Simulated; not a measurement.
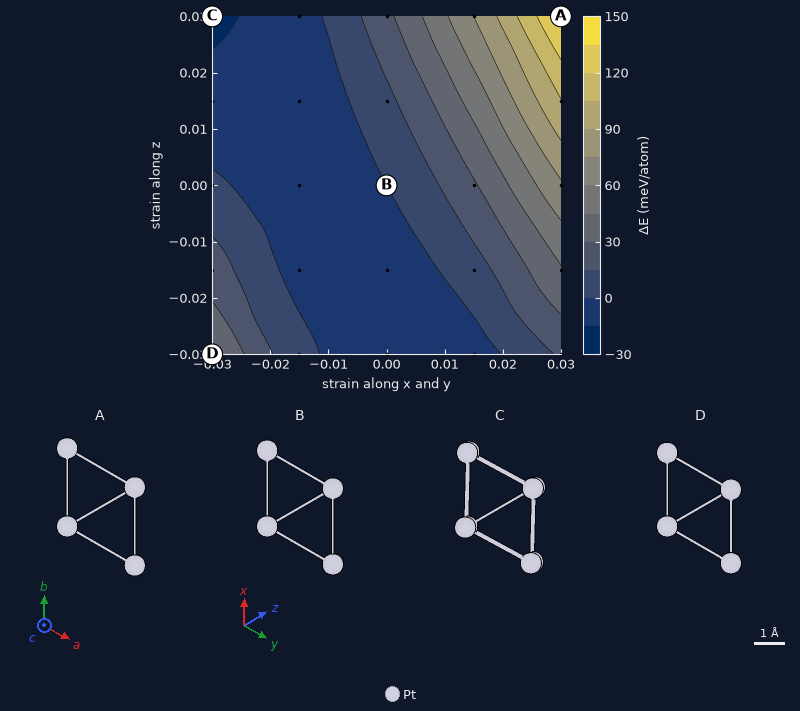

Energy scan for crystalline Pt (Im-3m), in which the cell is strained equally along x and y and separately along z, with the atoms kept at their fractional coordinates. x, y and z are the Cartesian axes of the input. The map is interpolated between the computed points (dots). The lettered frames are marked on it. A ball-and-stick model of the cell of the calculation, seen along the c axis.

Method: DFT r2SCAN, scalar-relativistic, plane waves, PAW. Set-up: plane-wave cutoff 500 eV; k-point mesh 22 × 22 × 22; occupations gaussian; smearing width 0.15 eV; no spin polarisation. Energies (free energies at the smearing named) are counted from the cell as listed in its source, which wasn't relaxed.

Q: Describe the energy landscape.

A: In pairs of (strain along x and y; strain along z): the lowest computed point lies at (−0.030, 0.030) (−18.6 meV/atom), the highest at (0.030, 0.030) (137.8 meV/atom). It lies on the edge of the grid, so the true minimum may be outside the range scanned. The pressure runs from −21.8 GPa at (0.030, 0.030) to 19.8 GPa at (−0.030, −0.030). The frames lie at A (0.030, 0.030): 137.8 meV/atom, B (0.000, 0.000): 0.0 meV/atom, C (−0.030, 0.030): −18.6 meV/atom, D (−0.030, −0.030): 46.9 meV/atom.

The computed points:

Rows: strain along x and y; columns: strain along z; values in meV/atom; a dash marks a point that wasn't computed.

|  | −0.030 | −0.015 | 0.000 | 0.015 | 0.030 |
| --- | --- | --- | --- | --- | --- |
| −0.030 | 46.9 | 22.2 | 3.2 | −10.3 | −18.6 |
| −0.015 | 5.1 | −4.5 | −9.4 | −9.7 | −5.7 |
| 0.000 | −11.7 | −7.8 | 0.0 | 11.5 | 26.4 |
| 0.015 | −6.9 | 9.2 | 28.3 | – | 75.1 |
| 0.030 | 16.9 | 43.6 | 72.9 | 104.3 | 137.8 |

Run times: 24 of the runs behind this (r2SCAN single point) took 15 to 65 s of wall time each (median 45 s), on one thread of Intel Xeon at 2.5 GHz (Skylake/Cascade Lake). Launch command: `dft run input.yaml --threads 1 --pin off --max-ram 2560MiB --backend cpu --events-out ev --progress --plain --runs-dir out`. The hosts were shared with other jobs. The program was a development build.
